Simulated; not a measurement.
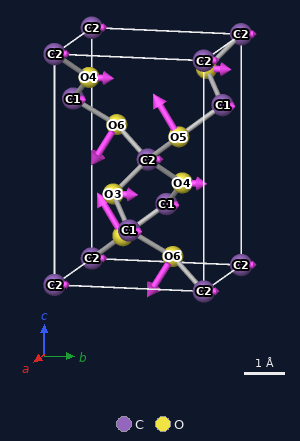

One vibrational mode of crystalline CO₂ at the zone centre. Displacements are drawn as pink arrows; their common scale and sign are arbitrary. A ball-and-stick model of the conventional cell (2 times the calculation's cell), seen slightly off an axis. Lengths and directions refer to the drawn axes.

Computed with DFT LDA, scalar-relativistic, plane waves, PAW. Set-up: plane-wave cutoff 420 eV; k-point mesh 8 × 8 × 8; occupations fixed; no spin polarisation.

Frequencies are those without the non-analytic (LO–TO) term.

Give the symmetry, activity and frequency of this mode.

Answer. This is the E mode (doubly degenerate; one member of the set is drawn) at 355 cm⁻¹, the lowest optical level, infrared- and Raman-active by symmetry. It mainly bends the C–O bonds; the kinetic energy is shared as O 98 %, C 2 %. Its infrared intensity is 0.52 (D/Å)²/amu for the set.

Run time: the LDA phonon run behind this needed 12 min on 2 threads of Intel Xeon at 2.5 GHz (Skylake/Cascade Lake), with a peak memory of 1.5 GiB. The host was shared, and the program was a development build.
